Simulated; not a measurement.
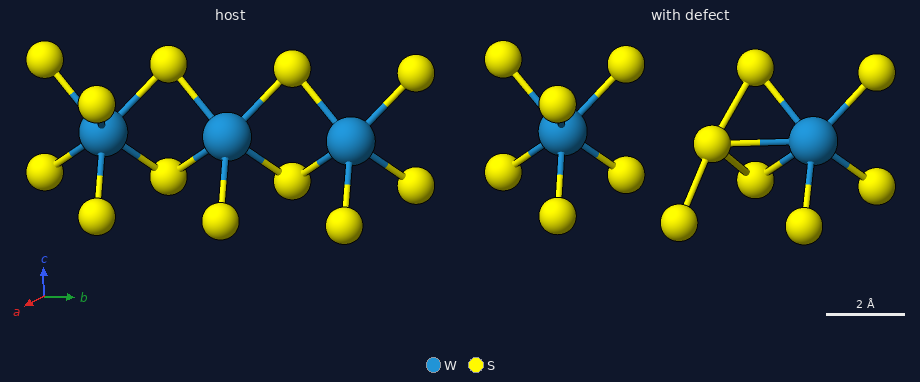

Left: perfect WS2. Right: the same region with one point defect, after relaxing the atoms in a supercell of 39 sites. The picture is a ball-and-stick view of the atoms within 6.0 Å of one point, in a slice 4.2 Å thick across the line of sight, seen from a free direction.

Method: DFT PBE, scalar-relativistic, plane waves, PAW. Set-up: plane-wave cutoff 420 eV; k-point mesh 2 × 2 × 2; occupations gaussian; smearing width 0.01 eV; mesh shifted by (0.5, 0.5, 0.5); no spin polarisation. The cell is small and the k-mesh coarse, so the numbers are rough. The axes drawn are those of the host's conventional cell.

Q: Which defect is it?

A: A tungsten atom is replaced by sulfur.

The charge state of the cell is 0.

Q: What does the relaxation do around it?

A: In the host the W atom has 6 S at 2.42 Å; the S atom ends with 4 S at 2.31 to 2.32 Å, 2 W at 2.60 to 2.61 Å. Of the host's atoms, a sulfur atom moves furthest from its site, by 0.11 Å. The S atom itself moves 0.78 Å from where it was put.

Wall time of the runs with 39 atoms in the input, where recorded: PBE single point, 8.5 s; PBE relaxation, 2.8 min. They ran on 4 threads of Intel Xeon 6975P-C (Granite Rapids). Each time covers all that its run computed. The machines were shared with other jobs. The program was a development build.
